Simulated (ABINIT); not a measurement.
System: TiSi₂ (space group Cmcm).

Computed with ABINIT 10.8.3: plane-wave DFT, no spin polarisation; energies at scaled volumes of the given cell, shape and fractions fixed, counted from the fit's minimum, third-order Birch-Murnaghan fit. All runs: no spin polarisation.

```tsv
setting	value
k mesh	8×8×8
occupations	Fermi–Dirac
smearing width	0.05 eV
potentials	JTH PAW PBE v2.0
wave cutoff	408.2 eV
```

Describe the result: the pressure against volume, with one curve for each functional. The cases: PBEsol; PBE.

The fitted equilibrium volumes, smallest first, are PBEsol 13.992, PBE 14.380 Å³/atom. The fitted bulk moduli, smallest first, are PBE 137.5, PBEsol 148.5 GPa. For PBEsol, the pressure falls from 7.97 GPa at volume 13.33 Å³/atom to −9.15 GPa at 15.03 Å³/atom, and changes sign near 13.99 Å³/atom. For PBE, the pressure falls from 12.30 GPa at volume 13.33 Å³/atom to −5.52 GPa at 15.03 Å³/atom, and changes sign near 14.38 Å³/atom.

PBEsol:
```csv
volume (Å³/atom),pressure (GPa)
13.33,7.97
13.61,4.31
13.89,1.02
14.18,-1.94
14.46,-4.61
14.75,-7.00
15.03,-9.15
```

PBE:
```csv
volume (Å³/atom),pressure (GPa)
13.33,12.30
13.61,8.51
13.89,5.09
14.18,2.00
14.46,-0.77
14.75,-3.27
15.03,-5.52
```

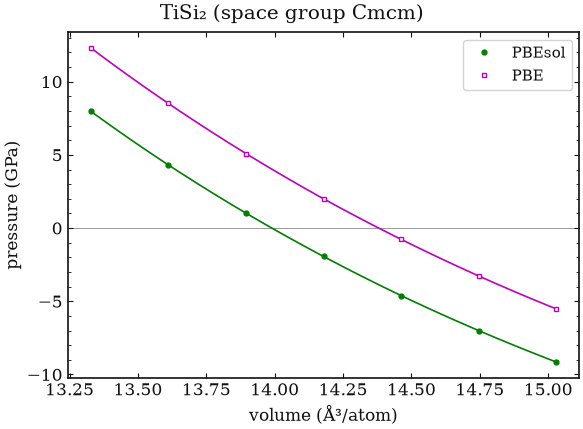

Note: pressures at fixed basis lie under the slope of the energies; the atomic fractions, and in a volume scan the shape, are frozen while scaling, which makes layered, chain and framework solids too stiff.

Wall-clock times with 6 atoms in the input: PBE equation of state, 18 min on 4 MPI ranks of Arm Neoverse V2; PBEsol equation of state, 45 min on one thread of Intel Xeon Platinum 8375C (Ice Lake). Launch command of the longer: `abinit run.abi > log 2>&1`. The times give a sense of scale, and aren't a controlled comparison. The hosts were shared with other jobs, which can slow a run.
